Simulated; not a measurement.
The calculation's input:

```
crystal:
  lattice:
    - [4.6122622101, 0.0, 0.0]
    - [0.0, 3.56422082, 0.0]
    - [-9.97831e-05, 0.0, 5.7034000094]
  atoms:
    - { symbol: Ni, position: [0.5, 0.5, 0.5], spin: 1.27 }
    - { symbol: Ni, position: [0.0, 0.0, 0.0], spin: -1.27 }
    - { symbol: S, position: [0.32050009, 0.5, 0.89002037], spin: -0.06 }
    - { symbol: S, position: [0.17950532, 0.0, 0.39003078], spin: 0.06 }
    - { symbol: S, position: [0.82049468, 0.0, 0.60996922], spin: 0.06 }
    - { symbol: S, position: [0.67949991, 0.5, 0.10997963], spin: -0.06 }
magnetization:
  spin_polarized: true
basis:
  ecutwfc: 500
  fft_grid_basis: typed
kpoints:
  mp_grid: { grid: [6, 8, 6] }
hamiltonian:
  xc: r2scan
scf:
  occupations: { method: gaussian, width: 0.05 }
  n_extra_bands: 8
output:
  forces: true
  stress: false
  eigenvalues: true
  bader: false
  write_density: false
  volumetric_format: npy
  populations: true
  band_densities:
    - { e_range: [-0.25, 0.25] }
    - { e_range: [-1.2, 0.0] }
    - { e_range: [0.0, 1.2] }
    - { e_range: [-8.38, -5.57] }
    - { e_range: [-5.57, -2.79] }
    - { e_range: [-8.39, 2.7] }
    - { e_range: [-14.01, -12.44] }
  dos:
    e_range: [-30, 8]
    de: 0.02
    method: { smearing: { sigma: 0.03, scheme: gaussian } }
    projected: { site_lists: { Ni: [Ni], S: [S] } }
checkpoint:
  read: start.run
  write: ck
  compress: false
  write_wavefunctions: false
  write_every: 100000
```

Run with:

```sh
dft run input.yaml --threads 2 --pin off --max-ram 4096MiB --backend cpu --events-out ev --progress --plain --runs-dir out
```

The picture shows the conventional cell (a = 4.61 Å, b = 5.70 Å, c = 3.56 Å, α = 90.00°, β = 90.00°, γ = 90.00°).

Space group Pnnm; spin-polarised. Net moment 0.0 μB in the 6-atom cell of the calculation; other magnetic orders weren't tried. r2SCAN tends to overestimate the moments of metals. The cell comes from a database of computed structures, not from a measurement.

Method: DFT r2SCAN, scalar-relativistic, plane waves, PAW.

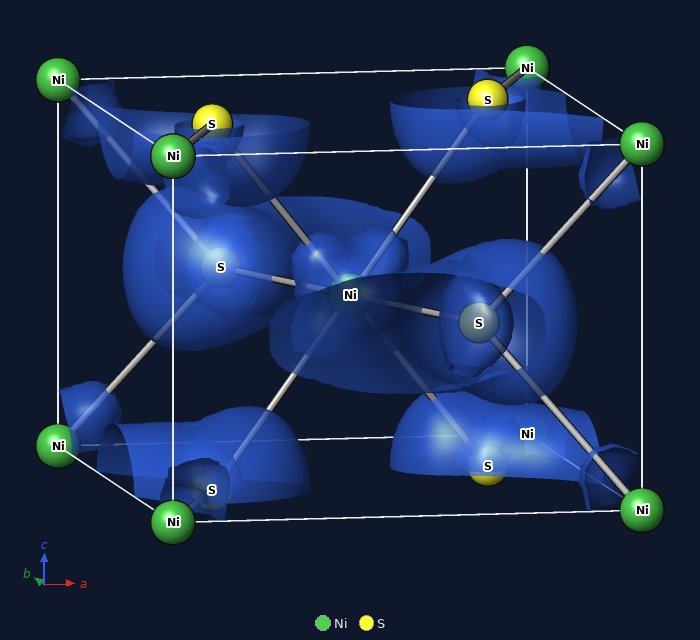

NiS2. Density of the Kohn–Sham states from −8.4 to −5.6 eV about the Fermi level (the lower third of the occupied valence band), scaled to one electron a cell: blue surface at 0.02 1/Å³, in the conventional cell seen slightly off an axis.

Core electrons are frozen (PAW), so the fields are smoothed inside the atomic spheres.

### Describe these states.

Projected on a minimal set of atomic orbitals (Löwdin), they are S 3p (75 %) and Ni 3d (20 %).
- In space (atomic cells sized by Bader volumes) the density divides as S about 75 % and Ni about 25 %.
- Up and down spins contribute about equally.

Cost of the run: 73 s on 2 threads of Arm Neoverse V1, with other jobs on the host, peak memory 0.96 GiB.
